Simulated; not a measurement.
## Mending a single-point calculation on Mo

System: Mo (Immm, 1 atom in the cell).
Method of run 1: DFT, scan0x, plane waves, PAW, PAW set soft_1.

The structure derives from an entry of the Crystallography Open Database. Text and figures count atoms from 1; the logs count them from 0 in places.

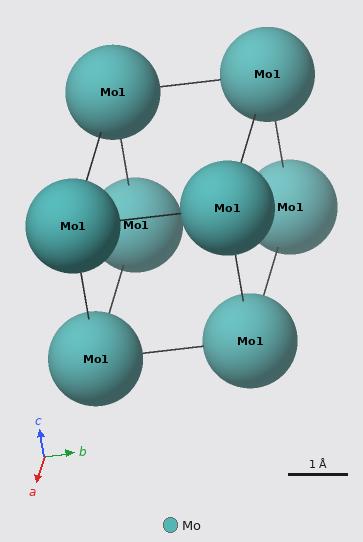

**Figure 1.** The input geometry (spheres-only view of the reduced cell, seen at an oblique angle; atoms are numbered from 1 in the order of the input).

The input, run 1:
```yaml
crystal:
  lattice:
    - [-1.4571313271, 1.7682681075, 1.4416522723]
    - [1.4571313271, -1.7682681075, 1.4416522723]
    - [1.4571313271, 1.7682681075, -1.4416522723]
  atoms:
    - { symbol: Mo, position: [0.0, 0.0, 0.0] }
basis:
  ecutwfc: 420
kpoints:
  mp_grid: { grid: [20, 20, 20] }
hamiltonian:
  xc: scan0x
  pseudopotentials: { kind: paw, paw: { folder: soft_1 } }
scf:
  occupations: { method: gaussian, width: 0.15 }
  max_iter: 80
output:
  forces: true
  eigenvalues: true
  stress: true
```

Command:
```bash
dft run input.yaml --threads 1 --pin off --max-ram 2048MiB --backend cpu --events-out ev --progress --plain --runs-dir out
```

Hardware: 1 thread of Arm Neoverse N1, 98 GiB of memory available, shared host.

Output (run 1):
```
Error: YAML parse error: error: line 13 column 7: hamiltonian.xc: unknown variant `scan0x`, expected one of `lda`, `lda-pw`, `pw92`, `pbe`, `pbesol`, `rpbe`, `revpbe`, `blyp`, `pbe0`, `revpbe0`, `b3lyp`, `b3lyp5`, `hse06`, `wpbeh`, `hiss`, `lc_wpbe`, `cam_b3lyp`, `hf`, `r2scan`, `r2scanh`, `r2scan0`, `r2scan50`
  --> <input>:13:7
   |
11 |   mp_grid: { grid: [20, 20, 20] }
12 | hamiltonian:
13 |   xc: scan0x
   |       ^ hamiltonian.xc: unknown variant `scan0x`, expected one of `lda`, `lda-pw`, `pw92`, `pbe`, `pbesol`, `rpbe`, `revpbe`, `blyp`, `pbe0`, `revpbe0`, `b3lyp`, `b3lyp5`, `hse06`, `wpbeh`, `hiss`, `lc_wpbe`, `cam_b3lyp`, `hf`, `r2scan`, `r2scanh`, `r2scan0`, `r2scan50`
14 |   pseudopotentials: { kind: paw, paw: { folder: soft_1 } }
15 | scf:
   |
```

Question: What should be changed in this input?

Answer: A setting was made wrong on purpose: an unknown functional (`hamiltonian.xc`). The program refused the input: “YAML parse error: error: line 13 column 7: hamiltonian.xc: unknown variant `scan0x`, expected one of `lda`, `lda-pw`, `pw92`, `pbe`, `pbesol`, `rpbe`, `revpbe`, `blyp`, `pbe0`, `revpbe0`, `b3lyp`, `b3lyp5`, `hse06`, `wpbeh`, `hiss`, `lc_wpbe`, `cam_b3lyp`, `hf`, `r2scan`, `r2scanh`, `r2scan0`, `r2scan50` …”

A run of the same system that converges differs from this input as follows (lines with − go, lines with + come):
```diff
-  xc: scan0x
+  xc: lda
-  max_iter: 80
```

Output, shortened to warnings, some set-up lines, iterations and results (run 2):
```
Warning: [file] the record states the generating functional pbe (its physics header spells it `PBE`), which answers neither for hamiltonian.xc's functional nor for the lda family's — results may be inconsistent (PPs are generated against a specific XC)
Basis set: ecut = 420 eV, 305 PW (Γ)
Symmetry: 8 space group operations
k-points: 1166 of 8000
Initial density: superposition of atomic densities (chi_scale 0.1, normalization cell)
[...]
SCF iter   1: F=—  HF=-4843.224967 eV  |F-HF|=—  |Δ(HF+E_count)|=         —  Δρ=1.07e-1  dr2=1.59e0  ethr=3.10e-3  ⟨swp⟩=4.9  Hψ=69639  notcnv=0
SCF iter   2: F=—  HF=-4842.605734 eV  |F-HF|=—  |Δ(HF+E_count)|=   6.19e-1  Δρ=3.14e-2  dr2=4.99e-2  ethr=3.10e-3  ⟨swp⟩=2.3  Hψ=33455  notcnv=0  defer=79
SCF iter   3: F=—  HF=-4842.592194 eV  |F-HF|=—  |Δ(HF+E_count)|=   1.35e-2  Δρ=1.23e-2  dr2=7.47e-3  ethr=3.57e-4  ⟨swp⟩=1.0  Hψ=13099  notcnv=0  defer=79
SCF iter   4: F=—  HF=-4842.590097 eV  |F-HF|=—  |Δ(HF+E_count)|=   2.10e-3  Δρ=3.16e-4  dr2=3.48e-6  ethr=5.34e-5  ⟨swp⟩=1.6  Hψ=15722  notcnv=0  defer=79
SCF iter   5: F=—  HF=-4842.590108 eV  |F-HF|=—  |Δ(HF+E_count)|=   1.07e-5  Δρ=7.13e-5  dr2=1.62e-7  ethr=7.14e-10  ⟨swp⟩=7.2  Hψ=70932  notcnv=0
SCF iter   6: F=-4842.590108 eV  HF=-4842.590108 eV  |F-HF|=1.21e-8  |Δ(HF+E_count)|=   1.08e-7  Δρ=1.37e-5  dr2=1.65e-8  ethr=7.14e-10  ⟨swp⟩=4.0  Hψ=42585  notcnv=0
SCF 1 converged in 6 iterations: F = -4842.590108 eV  dr2 = 1.65e-8
SCF converged after 6 iterations
Free energy (F): -4842.590108 eV
Harris-Foulkes:  -4842.590108 eV  (|F-HF|=1.21e-8)
Internal energy: -4842.577015 eV  (E = F + TS)
E sigma→0 (E₀):  -4842.583561 eV
Entropy (-TS):   -0.013093 eV (-13.093 meV/atom)
Fermi energy:    21.916956 eV
--- Per-component energies (eV) ---
  E_band       = -40.544074
  E_kinetic    = 425.595486
  E_local      = -740.995128  (includes V_loc(G=0)·N_el)
  E_nonlocal   = 153.755992
  E_hartree    = 252.761651
  E_xc         = -176.211255
  E_vxc        = -220.660277  (∫ρ·V_xc dr)
  E_paw        = -3100.217964  (= ΣΔE_a)
  E_vpaw       = -163.760589  (= ΣTr[D̂ρ^β])
  E_aug_tail   = 0.000045  (compensation charges beyond the density's cutoff)
  E_ewald      = -1657.738657
  E_core_change = 0.472816  (= ΣΔE_core)
  E_smearing   = -0.013093  (= −TS)
  E_closure    = 0.000000  (closes the sum)
  Σ components = -4842.590108   (vs F -4842.590108, Δ=0.00e0)
--- Forces (eV/Å), atoms counted from 1 ---
  atom   1  Mo    -0.00000000    -0.00000000     0.00000000
  max |Σ_I F_I| component: 7.40e-32 eV/Å
--- Stress (GPa, compression-positive) ---
       16.610424       0.000000       0.000000
        0.000000     -11.965152      -0.000000
        0.000000      -0.000000      17.991879
  P = ⅓ Tr σ = 7.5457 GPa (75.457 kbar)
```

The two runs side by side:

| quantity | run 1 | run 2 |
| --- | --- | --- |
| outcome | refused | converged |
| free energy per atom (eV) | – | −4842.5901 |
| gap on the mesh (eV) | – | 0.00 |
| pressure (GPa) | – | 7.55 |
| volume per atom (Å³) | – | 14.86 |
| largest force (eV/Å) | – | 0.000 |
| SCF iterations | – | 6 |
| irreducible k-points | – | 1166 |
| plane waves at Γ | – | 305 |

Notes on run 2: The program warns: the PAW datasets were made with another functional.
